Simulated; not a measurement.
**Sn: 5 runs along one coordinate**

System: Sn (1 atom in the cell).
Method: DFT r2SCAN, scalar-relativistic, plane waves, PAW, no spin polarisation.

The 5 runs differ only in the geometry, by a strain of the cell at fixed fractional positions. Against run 3, the strain is εxx = −0.01 η, εxy = η and εyy = −0.01 η. The structure derives from an entry of the Crystallography Open Database.

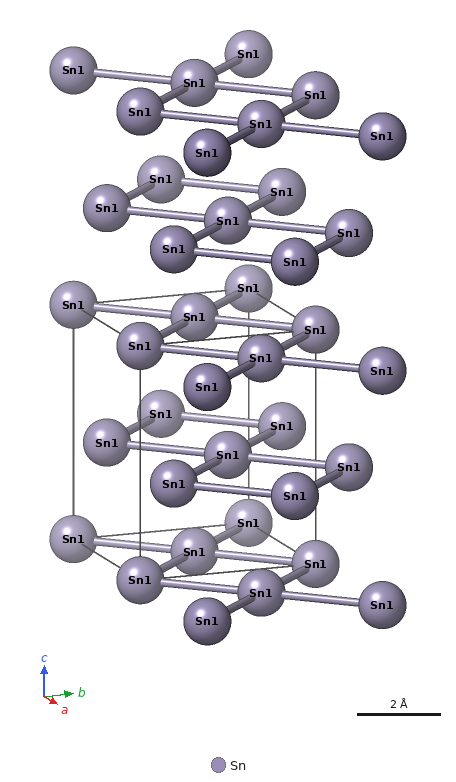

Figure 1. The structure of run 3 (ball-and-stick view of the cell 4 times as large as that of the calculation, set on its symmetry axes, repeated 2 × 1 × 2, seen slightly off an axis; atoms are numbered from 1 in the order of the input). An atom can appear more than once, as a periodic image.

**Input of run 3**
```yaml
crystal:
  lattice:
    - [-1.5758764875, 1.5758764875, 2.91565]
    - [1.5758764875, -1.5758764875, 2.91565]
    - [1.6056235125, 1.6056235125, -2.91565]
  atoms:
    - { symbol: Sn, position: [0.0, 0.0, 0.0] }
basis:
  ecutwfc: 500
kpoints:
  mp_grid: { grid: [20, 20, 20] }
hamiltonian:
  xc: r2scan
scf:
  occupations: { method: gaussian, width: 0.15 }
output:
  forces: true
  stress: true
  eigenvalues: true
```

Command:
```bash
dft run input.yaml --threads 1 --pin off --max-ram 2560MiB --backend cpu --events-out ev --progress --plain --runs-dir out
```

Lattice vectors (Å) and fractional positions of run 3:
```
  -1.575876    1.575876    2.915650
   1.575876   -1.575876    2.915650
   1.605624    1.605624   -2.915650
Sn  0.000000  0.000000  0.000000
```

Run 2 differs from it as follows:
```diff
-    - [-1.5758764875, 1.5758764875, 2.91565]
-    - [1.5758764875, -1.5758764875, 2.91565]
-    - [1.6056235125, 1.6056235125, -2.91565]
+    - [-1.650403125, 1.650403125, 2.91565]
+    - [1.650403125, -1.650403125, 2.91565]
+    - [1.531096875, 1.531096875, -2.91565]
```

**Results, with one run withheld**

| run | strain parameter η (%) | free energy per atom, from the lowest run given (meV) | pressure (GPa) |
| --- | --- | --- | --- |
| 1 | −8.4357 | 1.45 | −2.78 |
| 2 | −4.6854 | ? | ? |
| 3 | 0.0000 | 0.00 | −2.79 |
| 4 | 1.8752 | 0.07 | −2.81 |
| 5 | 5.6255 | 0.87 | −2.79 |

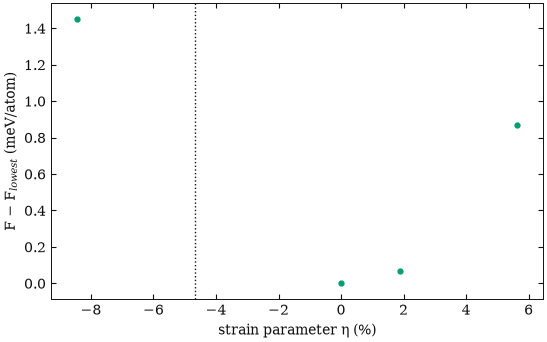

Figure 2. Free energy per atom of the runs given; the dotted line marks run 2.

What should run 2 give?

A quadratic polynomial in the coordinate, fitted to the 4 runs given, misses them by at most 0.03 meV per atom. With x = η + 0.2338, it reads F = −0.031211 + 0.013566 x + 0.023701 x² (meV per atom). At run 2 it gives 0.38 meV per atom, and the run itself gives 0.22. The fit has its minimum at η = −0.5200 %.

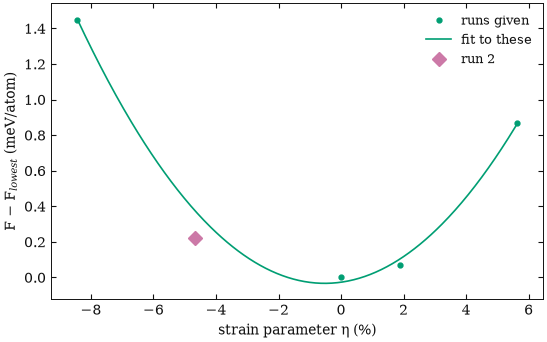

Figure 3. The fit and the withheld run.

**Output, shortened to warnings, some set-up lines, iterations and results (run 2)**
```
Basis set: ecut = 500 eV, 753 PW (Γ), exchange–correlation on 120×120×108 points (64 copies of the dense FFT grid, shifted against one another)
Symmetry: 8 space group operations
k-points: 1166 of 8000
Initial density: superposition of atomic densities (neutral atoms: chi_scale 0, normalization atom), corrected by the library's trained network
[...]
SCF iter   1: F=—  HF=-6038.361187 eV  |F-HF|=—  |Δ(HF+E_count)|=         —  Δρ=4.54e-3  dr2=2.69e-3  dr2_τ=2.05e-4  ethr=1.77e-3  ⟨swp⟩=5.0  Hψ=74879  notcnv=0
SCF iter   2: F=—  HF=-6038.365626 eV  |F-HF|=—  |Δ(HF+E_count)|=   4.44e-3  Δρ=2.42e-3  dr2=8.21e-4  dr2_τ=2.20e-5  ethr=1.92e-5  ⟨swp⟩=3.0  Hψ=30862  notcnv=0  defer=2
SCF iter   3: F=—  HF=-6038.366076 eV  |F-HF|=—  |Δ(HF+E_count)|=   4.49e-4  Δρ=5.01e-4  dr2=6.24e-5  dr2_τ=2.23e-6  ethr=5.86e-6  ⟨swp⟩=2.0  Hψ=14982  notcnv=0  defer=2
SCF iter   4: F=—  HF=-6038.366124 eV  |F-HF|=—  |Δ(HF+E_count)|=   4.81e-5  Δρ=1.70e-4  dr2=9.51e-6  dr2_τ=4.29e-8  ethr=4.45e-7  ⟨swp⟩=2.9  Hψ=20752  notcnv=0  defer=2
SCF iter   5: F=—  HF=-6038.366135 eV  |F-HF|=—  |Δ(HF+E_count)|=   1.09e-5  Δρ=3.82e-5  dr2=5.67e-7  dr2_τ=7.35e-9  ethr=6.79e-8  ⟨swp⟩=2.0  Hψ=15001  notcnv=0  defer=2
SCF iter   6: F=-6038.366136 eV  HF=-6038.366136 eV  |F-HF|=1.54e-8  |Δ(HF+E_count)|=   9.44e-7  Δρ=9.96e-6  dr2=2.86e-8  dr2_τ=4.43e-10  ethr=7.14e-10  ⟨swp⟩=7.1  Hψ=64741  …
SCF 1 converged in 6 iterations: F = -6038.366136 eV  dr2 = 2.86e-8
SCF converged after 6 iterations
Free energy (F): -6038.366136 eV
Harris-Foulkes:  -6038.366136 eV  (|F-HF|=1.54e-8)
Internal energy: -6038.359771 eV  (E = F + TS)
E sigma→0 (E₀):  -6038.362953 eV
Entropy (-TS):   -0.006365 eV (-6.365 meV/atom)
Fermi energy:    9.663657 eV
--- Per-component energies (eV) ---
  E_band       = -105.636451
  E_kinetic    = 184.854078
  E_local      = -887.637210  (includes V_loc(G=0)·N_el)
  E_nonlocal   = -33.198452
  E_hartree    = 544.524184
  E_xc         = -374.512495
  E_vxc        = -104.226772  (∫ρ·V_xc dr)
  E_paw        = -4157.593315  (= ΣΔE_a)
  E_vpaw       = -361.195904  (= ΣTr[D̂ρ^β])
  E_aug_tail   = -0.000000  (compensation charges beyond the density's cutoff)
  E_vtau       = 6.721563  (kinetic-family band-sum trace: ∫τ·v_τ [+ j·A + Jᵃ·Aᵃ] dr)
  E_ewald      = -1315.531882
  E_core_change = 0.735320  (= ΣΔE_core)
  E_smearing   = -0.006365  (= −TS)
  E_closure    = -0.000000  (closes the sum)
  Σ components = -6038.366136   (vs F -6038.366136, Δ=0.00e0)
--- Forces (eV/Å), atoms counted from 1 ---
  atom   1  Sn     0.00000000     0.00000000     0.00000000
  max |Σ_I F_I| component: 4.93e-32 eV/Å
--- Stress (GPa, compression-positive) ---
       -2.432938       0.143016       0.000000
        0.143016      -2.432938       0.000000
        0.000000       0.000000      -3.564657
  P = ⅓ Tr σ = -2.8102 GPa (-28.102 kbar)
```

Time and hardware: 5 timed runs behind this (r2SCAN single point) took 20 to 22 s of wall time each (median 21 s), on one thread of Intel Xeon 6975P-C (Granite Rapids). The hosts were shared, and the program was a development build.
